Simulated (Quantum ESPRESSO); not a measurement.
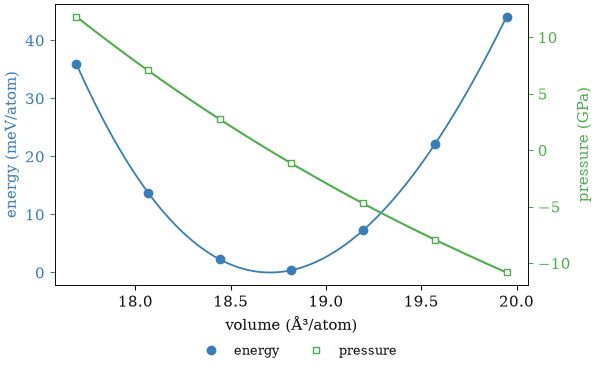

Computed with Quantum ESPRESSO 7.5: plane-wave DFT, no spin polarisation; energies at scaled volumes of the given cell, shape and fractions fixed, counted from the fit's minimum, third-order Birch-Murnaghan fit. Level: PBE.

```
       setting                    value
        k mesh                  11×11×5
   occupations              Fermi–Dirac
smearing width                  0.05 eV
    potentials  SSSP 1.3 efficiency PBE
   wave cutoff                 748.3 eV
density cutoff                  5987 eV
```

Cell as given: a = 2.900 Å, b = 2.900 Å, c = 5.166 Å, α = 90.00°, β = 90.00°, γ = 120.00°; 2 atoms.

**Figure.** Energy and pressure against volume for Ta, space group P6_3/mmc (No. 194).

A third-order Birch–Murnaghan fit gives V0 = 18.71 Å³/atom, B0 = 190 GPa and B′ = 3.9. The energy is 35.97 meV/atom at volume 17.69 Å³/atom and 44.09 meV/atom at 19.95 Å³/atom; the lowest computed point is at volume 18.82 Å³/atom (0.40 meV/atom), and no other minimum shows. The pressure falls from 11.83 GPa at volume 17.69 Å³/atom to −10.83 GPa at 19.95 Å³/atom, and changes sign near 18.71 Å³/atom.

Caveats: the atomic fractions, and in a volume scan the shape, are frozen while scaling, which makes layered, chain and framework solids too stiff.

Time and hardware: the PBE equation of state behind this (2 atoms in its input) took 2.9 min of wall time on one thread of Arm Neoverse V2. Command: `OMP_NUM_THREADS=1 pw.x -in pw.in > pw.out`. The host was shared with other jobs, which can slow a run.
